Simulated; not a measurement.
# Mn3Si (Fm-3m): a series of runs

The runs below take Mn3Si through single point, with PBE.

Everything below comes from runs of the program. Logs are shortened: lines on timing, memory, paths and dates and some standing lists are left out, and cuts for length are marked.

## (1) The crystal as given

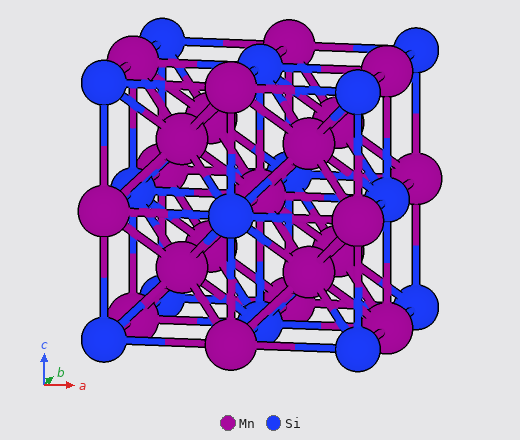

The structure, seen slightly off an axis (manganese purple, silicon blue).

## (2) Single point, PBE

input.yaml

```yaml
crystal:
  lattice:
    - [0.0, 2.861, 2.861]
    - [2.861, 0.0, 2.861]
    - [2.861, 2.861, 0.0]
  atoms:
    - { symbol: Mn, position: [0.75, 0.75, 0.75] }
    - { symbol: Mn, position: [0.25, 0.25, 0.25] }
    - { symbol: Mn, position: [0.5, 0.5, 0.5] }
    - { symbol: Si, position: [0.0, 0.0, 0.0] }
hamiltonian:
  xc: pbe
  pseudopotentials: { kind: paw }
kpoints:
  mp_grid: { grid: [8, 8, 8] }
scf:
  occupations: { method: fermi_dirac, width: 0.05 }
output:
  forces: true
  stress: true
  eigenvalues: true
```

Potentials or basis: built-in PAW.

Launch:

```
$ dft run input.yaml --threads 2 --pin off --max-ram 5632MiB --backend cpu --events-out ev --progress --plain --runs-dir out
```

Log:

```text
Warning: RAYON_NUM_THREADS=2 ignored (pool sized by the plan → 2); use --threads N
Engine: dft, aarch64-unknown-linux-gnu
Pseudopotentials: kind: paw
Pseudopotential: Mn, paw, valence charge 15, recommended cutoff 420 eV (normal), Mn.paw
Pseudopotential: Si, paw, valence charge 4, recommended cutoff 420 eV (normal), Si.paw
Functional definition: PBE
  parameter kappa = 0.804
  parameter beta = 0.06672455060314922
  exchange = pbe_x(kappa = kappa, mu = beta*pi^2/3)
  correlation = pbe_c(beta = beta)
Crystal: 4 atoms, lattice volume = 46.836 Å³
Basis set: ecut = 420 eV, 941 PW (Γ), exchange–correlation on 60×60×60 points (8 copies of the dense FFT grid, shifted against one another)
Bands: 30, of which v1, the nominal top of the filled ones, is band 25 counted from 1 (24 counted from 0)
Symmetry: 48 space group operations
Space group: Fm-3m (ITA 225), of the structure as read, at distance tolerance 3.6e-5 Å
k-points: 29 of 512
Non-local potential: Mn, projectors of the file, l = 0: 3, l = 1: 2, l = 2: 3, l = 3: 1
Non-local potential: Si, projectors of the file, l = 0: 2, l = 1: 2, l = 2: 2
PAW form: soft (Blöchl's): semilocal exchange-correlation on the pseudo side does not see the compensation charge
PAW one-centre angular grid: Mn, 590 points (default); XC on 64 Gauss nodes
PAW one-centre angular grid: Si, 110 points (default); XC on 64 Gauss nodes
Initial density: superposition of atomic densities (neutral atoms: chi_scale 0, normalization atom), corrected by the library's trained network
Initial wavefunctions: pseudopotential atomic-orbital guess
Functional: x = pbe(κ = 0.804, μ = 0.2195149727645171), c = pbe(β = 0.06672455060314922)
SCF iter   1: F=—  HF=-12333.010165 eV  |F-HF|=—  |Δ(HF+E_count)|=         —  Δρ=2.88e-2  dr2=4.01e-1  ethr=1.77e-3  ⟨swp⟩=5.7  Hψ=3283  notcnv=0
preconditioner: auto → Kerker (q_TF=auto, 2.749 Å⁻¹)  [metal: Δε(μ)=0.007 eV  Ē_g=3.967 eV  σ=0.050 eV  W_gap=0.03  n_scr=14 (ndim 8)  ℏωp=27.1 eV  f_vac=0.000  D(μ)=6.28/eV (n_scr^D=112)]
SCF iter   2: F=—  HF=-12333.000255 eV  |F-HF|=—  |Δ(HF+E_count)|=   9.91e-3  Δρ=1.33e-2  dr2=9.13e-2  ethr=8.19e-4  ⟨swp⟩=1.9  Hψ=1187  notcnv=0
SCF iter   3: F=—  HF=-12332.997684 eV  |F-HF|=—  |Δ(HF+E_count)|=   2.57e-3  Δρ=8.80e-4  dr2=2.20e-4  ethr=1.86e-4  ⟨swp⟩=2.0  Hψ=976  notcnv=0
SCF iter   4: F=—  HF=-12332.997651 eV  |F-HF|=—  |Δ(HF+E_count)|=   3.32e-5  Δρ=4.23e-4  dr2=3.12e-5  ethr=4.49e-7  ⟨swp⟩=2.0  Hψ=1590  notcnv=0
SCF iter   5: F=—  HF=-12332.997669 eV  |F-HF|=—  |Δ(HF+E_count)|=   1.77e-5  Δρ=4.82e-5  dr2=3.18e-7  ethr=6.37e-8  ⟨swp⟩=2.0  Hψ=1497  notcnv=0
SCF iter   6: F=—  HF=-12332.997669 eV  |F-HF|=—  |Δ(HF+E_count)|=   6.62e-8  Δρ=2.18e-5  dr2=1.74e-7  ethr=2.04e-10  ⟨swp⟩=5.7  Hψ=3727  notcnv=0
SCF iter   7: F=-12332.997669 eV  HF=-12332.997669 eV  |F-HF|=3.92e-8  |Δ(HF+E_count)|=   2.39e-9  Δρ=9.16e-6  dr2=4.67e-8  ethr=2.04e-10  ⟨swp⟩=3.9  Hψ=2443  notcnv=0
SCF 1 converged in 7 iterations: F = -12332.997669 eV  dr2 = 4.67e-8
SCF converged after 7 iterations
Free energy (F): -12332.997669 eV
Harris-Foulkes:  -12332.997669 eV  (|F-HF|=3.92e-8)
Internal energy: -12332.938804 eV  (E = F + TS)
E sigma→0 (E₀):  -12332.968236 eV
Entropy (-TS):   -0.058865 eV (-14.716 meV/atom)
Fermi energy:    17.270664 eV
--- Per-component energies (eV) ---
  E_band       = -565.429461
  E_kinetic    = 966.569446
  E_local      = -5732.781303  (includes V_loc(G=0)·N_el)
  E_nonlocal   = 737.994057
  E_hartree    = 2421.310349
  E_xc         = -401.471081
  E_vxc        = -490.538178  (∫ρ·V_xc dr)
  E_paw        = -4406.292818  (= ΣΔE_a)
  E_vpaw       = -889.295642  (= ΣTr[D̂ρ^β])
  E_aug_tail   = -0.000021  (compensation charges beyond the density's cutoff)
  E_ewald      = -5918.267432
  E_smearing   = -0.058865  (= −TS)
  E_closure    = -0.000000  (closes the sum)
  Σ components = -12332.997669   (vs F -12332.997669, Δ=0.00e0)
--- Forces (eV/Å), atoms counted from 1 ---
  atom   1  Mn     0.00000000     0.00000000     0.00000000
  atom   2  Mn    -0.00000000    -0.00000000     0.00000000
  atom   3  Mn     0.00000000    -0.00000000    -0.00000000
  atom   4  Si    -0.00000000    -0.00000000    -0.00000000
  max |Σ_I F_I| component: 2.31e-17 eV/Å
--- Stress (GPa, compression-positive) ---
      -17.453161      -0.000000       0.000000
        0.000000     -17.453161       0.000000
       -0.000000       0.000000     -17.453161
  P = ⅓ Tr σ = -17.4532 GPa (-174.532 kbar)
--- Band table (eV; the first three rows and the last of 29) ---
  k-point 0: bands = ["-62.3000", "-61.7362", "-61.7195", "-31.0786", "-31.0786", "-31.0786", "-30.5522", "-30.5522", "-30.5522", "-30.4348", "-30.4348", "-30.4348", "6.1740", "13.4076", "13.4076", "13.4076", "13.6843", "13.6843", "15.1560", "15.1560", "15.1560", "17.5639", "17.5639", "17.5639", "17.7306", "17.7306", "18.2600", "18.2600", "20.7735", "21.7158"]
  k-point 1: bands = ["-62.2990", "-61.7362", "-61.7205", "-31.0814", "-31.0814", "-31.0796", "-30.5471", "-30.5471", "-30.5411", "-30.4458", "-30.4371", "-30.4371", "6.3795", "13.1510", "13.2462", "13.2462", "14.0108", "14.0108", "15.0686", "15.1326", "15.1326", "17.2836", "17.3865", "17.3865", "17.7052", "17.7052", "18.2547", "18.2547", "20.6755", "21.6780"]
  k-point 2: bands = ["-62.2965", "-61.7360", "-61.7233", "-31.0880", "-31.0880", "-31.0804", "-30.5342", "-30.5342", "-30.5155", "-30.4730", "-30.4436", "-30.4436", "6.9612", "12.4293", "13.1484", "13.1484", "14.5217", "14.5217", "14.8137", "15.1148", "15.1148", "16.9297", "16.9851", "16.9851", "17.6674", "17.6674", "18.1471", "18.1471", "19.7441", "21.3322"]
  k-point 28: bands = ["-62.2906", "-61.7326", "-61.7326", "-31.1220", "-31.0826", "-31.0826", "-30.5679", "-30.4894", "-30.4735", "-30.4735", "-30.4575", "-30.4575", "8.7952", "12.0608", "12.0608", "13.1742", "14.1757", "15.0913", "15.0913", "15.1943", "15.9691", "15.9691", "16.3929", "16.9221", "17.1382", "17.3308", "17.6276", "17.6276", "18.5395", "18.5804"]
```

Run time: 2.2 s. Hardware: 2 threads of Arm Neoverse N1, shared host; peak memory 0.34 GiB.

Results:

```yaml
Free_energy: -12332.9977 eV
Pressure: -17.5 GPa
Band_gap_on_the_k_mesh: none (metal or under the smearing width)
```

Levels at points of the mesh, in eV from the Fermi level:
```
             k point  band 21  band 22  band 23  band 24  band 25  band 26  band 27  band 28
  (0.00, 0.00, 0.00)    -2.11     0.29     0.29     0.29     0.46     0.46     0.99     0.99
 (0.00, 0.00, -0.50)    -1.75    -0.88    -0.86    -0.86     0.34     0.34     0.54     0.54
(0.00, -0.50, -0.50)    -1.86    -1.19    -0.54    -0.54     0.02     0.27     0.34     0.78
```

## (3) Single point, PBE, collinear spin, ferromagnetic start

input.yaml

```yaml
crystal:
  lattice:
    - [0.0, 2.861, 2.861]
    - [2.861, 0.0, 2.861]
    - [2.861, 2.861, 0.0]
  atoms:
    - { symbol: Mn, position: [0.75, 0.75, 0.75], spin: 4.0 }
    - { symbol: Mn, position: [0.25, 0.25, 0.25], spin: 4.0 }
    - { symbol: Mn, position: [0.5, 0.5, 0.5], spin: 4.0 }
    - { symbol: Si, position: [0.0, 0.0, 0.0] }
hamiltonian:
  xc: pbe
  pseudopotentials: { kind: paw }
magnetization:
  spin_polarized: true
kpoints:
  mp_grid: { grid: [8, 8, 8] }
scf:
  occupations: { method: fermi_dirac, width: 0.05 }
output:
  forces: true
  stress: true
  eigenvalues: true
```

Potentials or basis: built-in PAW.

Launch:

```
$ dft run input.yaml --threads 2 --pin off --max-ram 5632MiB --backend cpu --events-out ev --progress --plain --runs-dir out
```

It took 11 s on 2 threads of Arm Neoverse N1, shared host; peak memory 0.42 GiB.

The run converged. Its results:

* Free energy: -12333.5733 eV
* Pressure: -8.1 GPa
* Band gap on the k mesh: none (metal or under the smearing width)
* Net moment: 1.01 μB per cell
* Absolute moment: 4.57 μB per cell
* Site moments: Mn -0.84, +2.59; Si +0.04 μB

Levels at points of the mesh, in eV from the Fermi level:
Spin up:
```tsv
k point	band 22	band 23	band 24	band 25	band 26	band 27	band 28	band 29
(0.00, 0.00, 0.00)	-0.15	-0.15	0.78	0.78	0.78	1.26	1.26	3.39
(0.00, 0.00, -0.50)	-0.51	-0.46	-0.46	-0.30	-0.30	0.55	0.55	0.81
(0.00, -0.50, -0.50)	-1.64	-1.06	-0.15	-0.15	0.15	0.82	0.87	0.87
```
Spin down:
| k point | band 20 | band 21 | band 22 | band 23 | band 24 | band 25 | band 26 | band 27 | band 28 | band 29 |
| --- | --- | --- | --- | --- | --- | --- | --- | --- | --- | --- |
| (0.00, 0.00, 0.00) | -1.39 | -1.39 | 0.01 | 0.01 | 0.01 | 0.77 | 0.77 | 1.91 | 1.91 | 3.75 |
| (0.00, 0.00, -0.50) | -1.95 | -1.95 | -1.22 | -1.20 | -1.20 | 0.93 | 0.93 | 1.46 | 1.72 | 1.72 |
| (0.00, -0.50, -0.50) | -1.99 | -1.99 | -0.86 | -0.86 | -0.23 | 0.61 | 0.72 | 0.90 | 1.19 | 1.39 |

Caveat: the starting moments weren't kept.

## (4) Single point, PBE, collinear spin, antiferromagnetic start

Changes to input.yaml since step 3:

```diff
@@ -7,3 +7,3 @@
     - { symbol: Mn, position: [0.75, 0.75, 0.75], spin: 4.0 }
-    - { symbol: Mn, position: [0.25, 0.25, 0.25], spin: 4.0 }
+    - { symbol: Mn, position: [0.25, 0.25, 0.25], spin: -4.0 }
     - { symbol: Mn, position: [0.5, 0.5, 0.5], spin: 4.0 }
```

Launch:

```
$ dft run input.yaml --threads 2 --pin off --max-ram 5632MiB --backend cpu --events-out ev --progress --plain --runs-dir out
```

Run time: 19 s. Hardware: 2 threads of Arm Neoverse N1, shared host; peak memory 0.43 GiB.

It converged, with:

| Item | Value |
| --- | --- |
| Free energy | -12333.5733 eV |
| Pressure | -8.1 GPa |
| Band gap on the k mesh | none (metal or under the smearing width) |
| Net moment | 1.01 μB per cell |
| Absolute moment | 4.57 μB per cell |
| Site moments | Mn -0.84, +2.59; Si +0.04 μB |

Levels at points of the mesh, in eV from the Fermi level:
Spin up:
```tsv
k point	band 22	band 23	band 24	band 25	band 26	band 27	band 28	band 29
(0.00, 0.00, 0.00)	-0.15	-0.15	0.78	0.78	0.78	1.26	1.26	3.39
(0.00, 0.00, -0.50)	-0.51	-0.46	-0.46	-0.30	-0.30	0.55	0.55	0.81
(0.00, -0.50, -0.50)	-1.64	-1.06	-0.15	-0.15	0.15	0.82	0.87	0.87
```
Spin down:
```tsv
k point	band 20	band 21	band 22	band 23	band 24	band 25	band 26	band 27	band 28	band 29
(0.00, 0.00, 0.00)	-1.39	-1.39	0.01	0.01	0.01	0.77	0.77	1.91	1.91	3.75
(0.00, 0.00, -0.50)	-1.95	-1.95	-1.22	-1.20	-1.20	0.93	0.93	1.46	1.72	1.72
(0.00, -0.50, -0.50)	-1.99	-1.99	-0.86	-0.86	-0.23	0.61	0.72	0.90	1.19	1.39
```

Caveat: the starting moments weren't kept.

[end of part 1 of 2]
